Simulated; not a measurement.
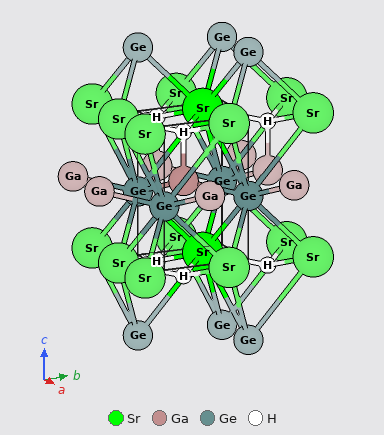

View slightly off an axis, drawn as a ball-and-stick model. The frame is the conventional unit cell; atoms at its boundary are shown with their periodic copies. Atoms just outside the outline that bond to atoms inside are added, in fainter colours.

SrGaGeH, space group P3m1 (No. 156), a = 4.053 Å, b = 4.053 Å, c = 5.101 Å, α = 90.00°, β = 90.00°, γ = 120.00°. The structure was taken from a structure listed in the Materials Project. The cell was then strained or its atoms displaced on purpose. It was run through an electronic-structure code as a DFT input.

This one geometry was computed with an electronic-structure code (DFT, plane waves, PAW) at three levels of theory: HSE06, PBE and r2SCAN. It was relaxed with r2SCAN and then strained.

**How does the band gap change with the level of theory?**

PBE: a gap of 0.45 eV, indirect; r2SCAN: a gap of 0.70 eV, indirect; HSE06: a gap of 0.88 eV, indirect.

**Collect the results in a table.**

| level | cutoff (eV) | k-mesh of the run's cell | gap (eV) | pressure (GPa) |
| --- | --- | --- | --- | --- |
| HSE06 | 420 | 6×6×4 | 0.88 | 5.5 |
| PBE | 420 | 12×12×6 | 0.45 | 6.4 |
| r2SCAN | 500 | 12×12×6 | 0.70 | 5.0 |

Gaps are taken on the k-mesh or band path of each run.

Wall-clock times with 4 atoms in the input: PBE single point, 5.1 s; r2SCAN single point, 12 s; HSE06 single point, 58 s. They ran on 4 threads of Arm Neoverse V2. Launch command: `dft run input.yaml --threads 4 --pin off --max-ram 4608MiB --backend cpu --events-out ev --progress --plain --runs-dir out`. Each time covers all that its run computed. The hosts were shared, and the program was a development build.
